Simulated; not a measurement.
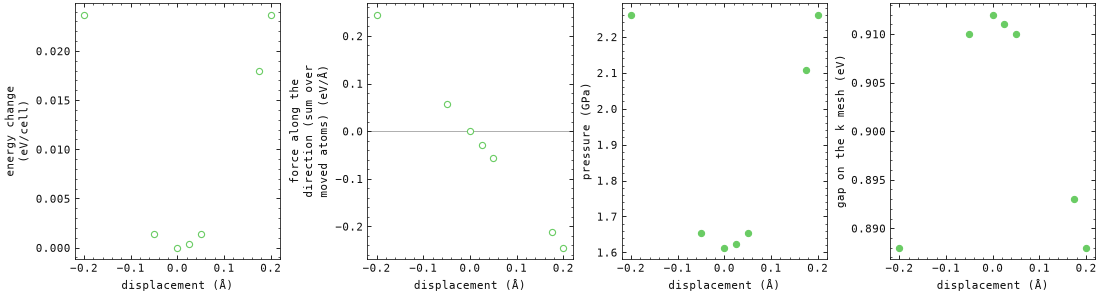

The plot gives the computed energy change, force along the direction (sum over moved atoms), pressure and gap on the k mesh against displacement for AgCl, space group Fm-3m (No. 225).

The given structure:
```
CELL_PARAMETERS angstrom
0.00000 2.77315 2.77315
2.77315 0.00000 2.77315
2.77315 2.77315 0.00000
ATOMIC_POSITIONS crystal
Ag 0.50000 0.50000 0.50000
Cl 0.00000 0.00000 0.00000
```

How it was computed, with an electronic-structure code: all atoms of one element of a crystal moved along a line, all else fixed, by plane-wave density functional theory with PAW datasets, free energies less that of the undisturbed cell, pressure positive in compression; scalar-relativistic. Level: PBE, no spin polarisation.

- wave cutoff: 420 eV
- k mesh: 8×8×8
- occupations: Gaussian
- smearing width: 0.05 eV
- k shift: (0, 0, 0) (mesh steps)
- start: as given
- moved element: Cl
- direction: (0.7071, 0.7071, 0) (Cartesian unit vector)

The points at displacement −0.15, −0.05, 0.1 and 0.2 follow from computed ones by symmetry.

The points at displacement −0.150 Å, −0.100 Å, 0.075 Å, 0.100 Å, 0.125 Å and 0.150 Å are left out of the plot. What values does the calculation give there?

| displacement (Å) | energy change (eV/cell) | force along the direction (sum over moved atoms) (eV/Å) | pressure (GPa) | gap on the k mesh (eV) |
| --- | --- | --- | --- | --- |
| −0.150 | 0.0131 | 0.1782 | 1.977 | 0.898 |
| −0.100 | 0.0058 | 0.1162 | 1.774 | 0.905 |
| 0.075 | 0.0032 | −0.0865 | 1.703 | 0.908 |
| 0.100 | 0.0058 | −0.1162 | 1.774 | 0.905 |
| 0.125 | 0.0090 | −0.1468 | 1.865 | 0.902 |
| 0.150 | 0.0131 | −0.1782 | 1.977 | 0.898 |

Keep in mind: reference crystal is not relaxed.

Cost: 9 of the runs behind this (PBE single point; inputs of 2 atoms) needed 2.8 to 13 s of wall time each (median 9.6 s), on one thread of Arm Neoverse N1. Launch command: `dft run input.yaml --threads 1 --pin off --max-ram 2560MiB --backend cpu --events-out ev --progress --plain --runs-dir out`. The hosts were shared, so the times are rough. The program was a development build.
